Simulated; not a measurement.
# Ta: single-point calculation

System: Ta (Im-3m, 8 atoms in the cell).
Method: DFT PBE, scalar-relativistic, plane waves, PAW, no spin polarisation.

The structure derives from an entry of the Crystallography Open Database. It belongs to a series of runs on one base structure; here: the relaxed cell repeated 8 times. Figures and captions count atoms from 1; the log counts them from 0 in places.

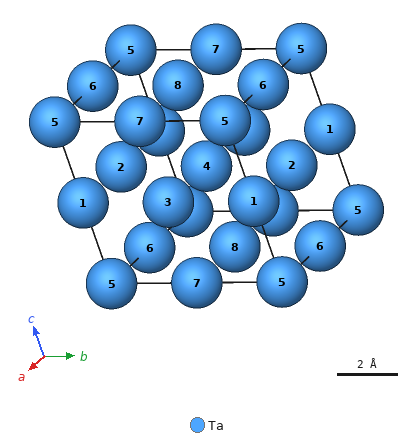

*The structure as given in the input (spheres-only view of the cell of the calculation, seen at an oblique angle; atoms are numbered from 1 in the order of the input). An atom can appear more than once, as a periodic image.*

Input file:
```yaml
crystal:
  lattice:
    - [3.3187896402, 3.3187896402, -3.3187896402]
    - [3.3187896402, -3.3187896402, 3.3187896402]
    - [-3.3187896402, -3.3187896402, -3.3187896402]
  atoms:
    - { symbol: Ta, position: [0.0, 0.0, 0.5] }
    - { symbol: Ta, position: [0.5, 0.0, 0.5] }
    - { symbol: Ta, position: [0.0, 0.5, 0.5] }
    - { symbol: Ta, position: [0.5, 0.5, 0.5] }
    - { symbol: Ta, position: [0.0, 0.0, 0.0] }
    - { symbol: Ta, position: [0.5, 0.0, 0.0] }
    - { symbol: Ta, position: [0.0, 0.5, 0.0] }
    - { symbol: Ta, position: [0.5, 0.5, 0.0] }
basis:
  ecutwfc: 420
kpoints:
  mp_grid: { grid: [14, 14, 14] }
hamiltonian:
  xc: pbe
scf:
  occupations: { method: gaussian, width: 0.15 }
output:
  forces: true
  stress: true
  eigenvalues: true
  write_density: true
  write_potential: true
  elf: true
  volumetric_format: npy
```

Machine: 2 threads of Intel Xeon @ 2.50GHz (Skylake/Cascade Lake), 189 GiB of memory available, shared host.

Run as:
```bash
dft run input.yaml --threads 2 --pin off --max-ram 5120MiB --backend cpu --events-out ev --progress --plain --runs-dir out
```

Log:
```
Engine: dft, x86_64-unknown-linux-gnu
Pseudopotentials: kind: paw
Pseudopotential: Ta, paw, valence charge 13, recommended cutoff 420 eV (normal), Ta.paw
Functional definition: PBE
  parameter kappa = 0.804
  parameter beta = 0.06672455060314922
  exchange = pbe_x(kappa = kappa, mu = beta*pi^2/3)
  correlation = pbe_c(beta = beta)
Crystal: 8 atoms, lattice volume = 146.217 Å³
Basis set: ecut = 420 eV, 2899 PW (Γ), exchange–correlation on 80×80×80 points (8 copies of the dense FFT grid, shifted against one another)
Bands: 63, of which v1, the nominal top of the filled ones, is band 52 counted from 1 (51 counted from 0)
Symmetry: 384 space group operations
Space group: Im-3m (ITA 229), of the structure as read, at distance tolerance 5.3e-5 Å
k-points: 104 of 2744
Non-local potential: Ta, projectors of the file, l = 0: 3, l = 1: 2, l = 2: 2, l = 3: 1
PAW form: soft (Blöchl's): semilocal exchange-correlation on the pseudo side does not see the compensation charge
PAW one-centre angular grid: Ta, 590 points (default); XC on 64 Gauss nodes
Initial density: superposition of atomic densities (neutral atoms: chi_scale 0, normalization atom), corrected by the library's trained network
Initial wavefunctions: pseudopotential atomic-orbital guess
Functional: x = pbe(κ = 0.804, μ = 0.2195149727645171), c = pbe(β = 0.06672455060314922)
SCF iter   1: F=—  HF=-79458.063593 eV  |F-HF|=—  |Δ(HF+E_count)|=         —  Δρ=2.03e-3  dr2=1.75e-3  ethr=1.77e-3  ⟨swp⟩=5.1  Hψ=25276  notcnv=0
preconditioner: auto → Kerker (q_TF=auto, 2.578 Å⁻¹)  [metal: Δε(μ)=0.017 eV  Ē_g=4.178 eV  σ=0.150 eV  W_gap=0.06  n_scr=42 (ndim 8)  ℏωp=19.4 eV  f_vac=0.000  D(μ)=10.90/eV (n_scr^D=134)]
SCF iter   2: F=—  HF=-79458.062604 eV  |F-HF|=—  |Δ(HF+E_count)|=   9.89e-4  Δρ=1.20e-3  dr2=7.23e-4  ethr=1.68e-6  ⟨swp⟩=2.2  Hψ=12408  notcnv=0
SCF iter   3: F=—  HF=-79458.063328 eV  |F-HF|=—  |Δ(HF+E_count)|=   7.24e-4  Δρ=1.42e-4  dr2=1.26e-5  ethr=6.96e-7  ⟨swp⟩=2.3  Hψ=7914  notcnv=0
SCF iter   4: F=—  HF=-79458.063302 eV  |F-HF|=—  |Δ(HF+E_count)|=   2.53e-5  Δρ=3.45e-5  dr2=8.54e-7  ethr=1.21e-8  ⟨swp⟩=2.8  Hψ=12183  notcnv=0
iter 5 did not close the SCF: its close was put off for the readings that it lacked (scf_convergence_deferred on its scf_iter line)
SCF iter   5: F=-79458.063303 eV  HF=-79458.063303 eV  |F-HF|=2.68e-9  |Δ(HF+E_count)|=   4.24e-7  Δρ=2.81e-6  dr2=4.83e-9  ethr=8.21e-10  ⟨swp⟩=2.0  Hψ=8245  notcnv=0
SCF iter   6: F=-79458.063303 eV  HF=-79458.063303 eV  |F-HF|=2.91e-11  |Δ(HF+E_count)|=   5.24e-9  Δρ=4.16e-7  dr2=8.18e-11  ethr=4.64e-12  ⟨swp⟩=10.3  Hψ=40636  notcnv=0
SCF 1 converged in 6 iterations: F = -79458.063303 eV  dr2 = 8.18e-11
  greatest PAW one-centre occupation: 0.999 electrons in one spin orbital (limit 2), on the Ta atom at site 7 (counted from 0), in its partial waves of l = 0
SCF converged after 6 iterations
Free energy (F): -79458.063303 eV
Harris-Foulkes:  -79458.063303 eV  (|F-HF|=2.91e-11)
Internal energy: -79457.940720 eV  (E = F + TS)
E sigma→0 (E₀):  -79458.002012 eV
Entropy (-TS):   -0.122583 eV (-15.323 meV/atom)
Fermi energy:    18.331510 eV
--- Per-component energies (eV) ---
  E_band       = -859.779353
  E_kinetic    = 2925.071587
  E_local      = -4446.489569  (includes V_loc(G=0)·N_el)
  E_nonlocal   = 117.830225
  E_hartree    = 1539.273164
  E_xc         = -1746.801836
  E_vxc        = -1631.221004  (∫ρ·V_xc dr)
  E_paw        = -67172.788802  (= ΣΔE_a)
  E_vpaw       = -903.517708  (= ΣTr[D̂ρ^β])
  E_aug_tail   = 0.001062  (compensation charges beyond the density's cutoff)
  E_ewald      = -10674.036551
  E_smearing   = -0.122583  (= −TS)
  E_closure    = 0.000000  (closes the sum)
  Σ components = -79458.063303   (vs F -79458.063303, Δ=0.00e0)
--- Forces (eV/Å), atoms counted from 1 ---
  atom   1  Ta     0.00000000    -0.00000000     0.00000000
  atom   2  Ta     0.00000000     0.00000000     0.00000000
  atom   3  Ta     0.00000000    -0.00000000    -0.00000000
  atom   4  Ta     0.00000000     0.00000000    -0.00000000
  atom   5  Ta     0.00000000    -0.00000000     0.00000000
  atom   6  Ta     0.00000000     0.00000000    -0.00000000
  atom   7  Ta     0.00000000    -0.00000000     0.00000000
  atom   8  Ta     0.00000000     0.00000000    -0.00000000
  max |Σ_I F_I| component: 9.04e-29 eV/Å
--- Stress (GPa, compression-positive) ---
        0.155687      -0.000000       0.000000
        0.000000       0.155687       0.000000
       -0.000000       0.000000       0.155687
  P = ⅓ Tr σ = 0.1557 GPa (1.557 kbar)
--- Band table (eV; the first three rows and the last of 104) ---
  k-point 0: bands = ["-48.7801", "-48.6713", "-48.6713", "-48.6713", "-48.6713", "-48.6713", "-48.6713", "-48.5904", "-15.8708", "-15.8708", "-15.8708", "-15.8708", "-15.8708", "-15.8708", "-15.5315", "-15.5315", "-15.5315", "-15.1108", "-15.1108", "-15.1108", "-15.1108", "-15.1108", "-15.1108", "-14.7543", "-14.7543", "-14.7543", "-14.7543", "-14.7543", "-14.7543", "-14.7479", "-14.7479", "-14.7479", "10.4895", "14.0236", "14.0236", "14.0236", "14.0236", "14.0236", "14.0236", "14.6142", "14.6142", "16.8328", "16.8328", "16.8328", "16.8328", "16.8328", "16.8328", "19.0669", "19.0669", "19.0669", "19.8536", "19.8536", "19.8536", "19.8536", "19.8536", "19.8536", "22.1644", "22.1644", "22.1644", "22.1644", "22.1644", "22.1644", "22.2902"]
  k-point 1: bands = ["-48.7787", "-48.6727", "-48.6713", "-48.6713", "-48.6713", "-48.6713", "-48.6703", "-48.5914", "-15.8667", "-15.8631", "-15.8631", "-15.8631", "-15.8631", "-15.8577", "-15.5359", "-15.5264", "-15.5223", "-15.1163", "-15.1138", "-15.1138", "-15.1138", "-15.1138", "-15.1065", "-14.7647", "-14.7632", "-14.7603", "-14.7603", "-14.7603", "-14.7603", "-14.7542", "-14.7526", "-14.7480", "10.5456", "14.0207", "14.0650", "14.0650", "14.0650", "14.0650", "14.0751", "14.6475", "14.6544", "16.8472", "16.8472", "16.8472", "16.8472", "16.8548", "16.8887", "19.0298", "19.0574", "19.1219", "19.6867", "19.7059", "19.7372", "19.7372", "19.7372", "19.7372", "22.0214", "22.1483", "22.1483", "22.1483", "22.1483", "22.1935", "22.2265"]
  k-point 2: bands = ["-48.7747", "-48.6767", "-48.6713", "-48.6713", "-48.6713", "-48.6713", "-48.6673", "-48.5944", "-15.8545", "-15.8406", "-15.8406", "-15.8406", "-15.8406", "-15.8191", "-15.5488", "-15.5115", "-15.4952", "-15.1325", "-15.1228", "-15.1228", "-15.1228", "-15.1228", "-15.0935", "-14.8079", "-14.7952", "-14.7770", "-14.7770", "-14.7770", "-14.7770", "-14.7665", "-14.7540", "-14.7482", "10.7118", "14.0034", "14.1867", "14.1867", "14.1867", "14.1867", "14.2254", "14.7446", "14.7743", "16.8874", "16.8874", "16.8874", "16.8874", "16.9205", "17.0556", "18.9225", "19.0230", "19.2668", "19.2862", "19.3385", "19.4259", "19.4259", "19.4259", "19.4259", "21.6438", "22.0613", "22.1040", "22.1040", "22.1040", "22.1040", "22.2335"]
  k-point 103: bands = ["-48.6786", "-48.6786", "-48.6786", "-48.6786", "-48.6786", "-48.6786", "-48.6640", "-48.6640", "-15.3526", "-15.3526", "-15.3526", "-15.3526", "-15.3526", "-15.3526", "-15.3139", "-15.3139", "-15.3139", "-15.3139", "-15.3139", "-15.3139", "-15.1332", "-15.1332", "-15.1332", "-15.1332", "-15.1332", "-15.1332", "-15.1332", "-15.1332", "-15.1332", "-15.1332", "-15.1332", "-15.1332", "14.6277", "14.6277", "14.6277", "14.6277", "14.6277", "14.6277", "17.1122", "17.1122", "17.1122", "17.1122", "17.1122", "17.1122", "17.4411", "17.4411", "17.4411", "17.4411", "17.4411", "17.4411", "19.5786", "19.5786", "19.5786", "19.5786", "19.5786", "19.5786", "19.5786", "19.5786", "19.5786", "19.5786", "19.5786", "19.5786", "21.4905"]
```

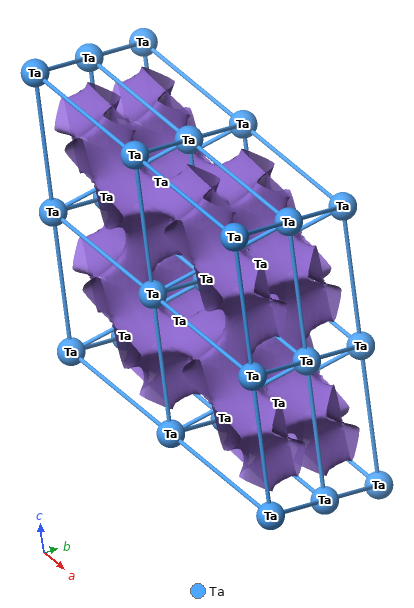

*Isosurface of the electron localisation function at 0.4 (purple), seen slightly off an axis. Only the valence region is drawn (cores and ρ < 0.01 e/Å³ removed). Sticks mark near contacts. The outline is the calculation cell.*

Values along some short contacts: Ta–Ta (2.87 Å): the ELF is about 0.30 at the midpoint; no shared electron pair. In a PAW calculation such maps are meaningful between the atoms, not at the nuclei.

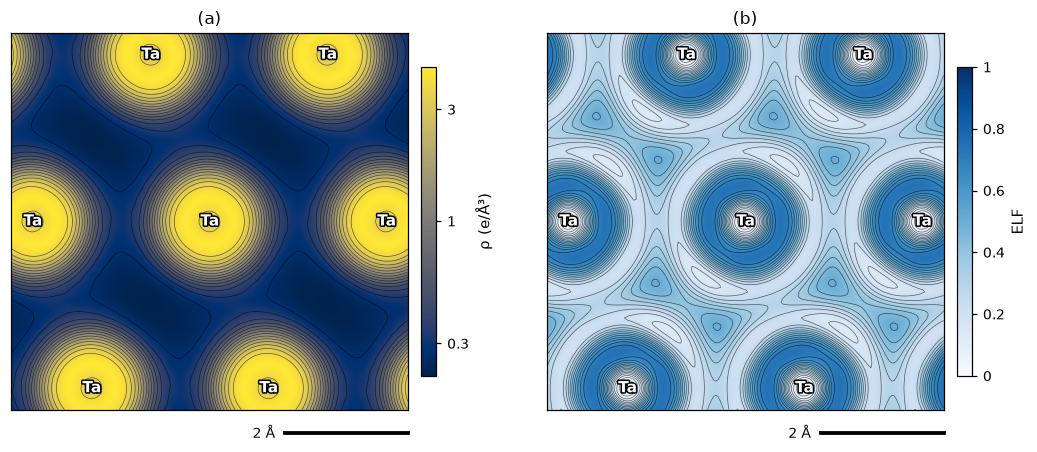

*(a) valence electron density; (b) electron localisation function on the (001) plane of the calculation cell.*

Atoms in the plane: Ta. Ta–Ta (2.87 Å): the density is about 0.3 e/Å³ at the midpoint; the ELF is about 0.30 at the midpoint (no localised pair between them). Away from the nuclei the density in this plane falls to 0.22 e/Å³ at its lowest. The strong features right at Ta lie inside the PAW spheres (semicore, d or f shells) and say nothing about bonding.

Results in brief:

- outcome: converged
- space group (tolerance 0.01 Å): Im-3m (229)
- electrons treated: 104
- free energy: −79458.0633 eV
- Fermi energy: 18.332 eV
- gap on the k-point mesh: none (metallic)
- pressure: 0.16 GPa
- largest force (length of the vector): under 0.001 eV/Å
- wall time: 55 s (CPU time 1.8 min)
- peak memory: 0.88 GiB

Remarks:

Spin–orbit coupling is left out, which matters for Ta.
